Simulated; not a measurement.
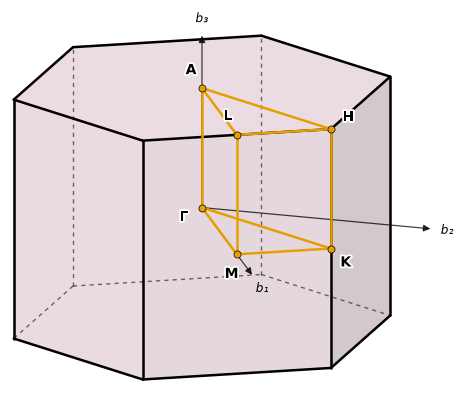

Crystal: SiGe, the end point of a relaxation with DFT PBE, scalar-relativistic, plane waves, PAW; the starting structure was generated, so it need not be a known form of this composition. The first Brillouin zone and its special points. The drawing is computed from the coordinates (standard cell, symmetry found to 0.002 Å).

Space group No. 194, P6₃/mmc; a = 4.294 Å, b = 4.294 Å, c = 4.973 Å, α = 90.00°, β = 90.00°, γ = 120.00°.

Labels and path follow the convention of Hinuma et al. (2017), as computed by seekpath; the arrows show the directions of the reciprocal primitive vectors b₁, b₂, b₃, in which coordinates are given; lengths include the factor 2π.

List the special points with their coordinates and distances from Γ.

Answer.
```
point   k₁   k₂   k₃  length of k (1/Å)
    Γ    0    0    0              0.000
    A    0    0  1/2              0.632
    K  1/3  1/3    0              0.975
    H  1/3  1/3  1/2              1.162
    M  1/2    0    0              0.845
    L  1/2    0  1/2              1.055
```

What is the zone's volume?

Answer. (2π)³ over the primitive cell's volume of 79.42 Å³: 3.12 Å⁻³.

The PBE cell relaxation behind this (4 atoms in its input) took 44 s on one thread of Arm Neoverse V2, with a peak memory of 0.45 GiB. Command: `dft run input.yaml --threads 1 --pin off --max-ram 2048MiB --backend cpu --events-out ev --progress --plain --runs-dir out`. The host was shared with other jobs. The program was a development build.
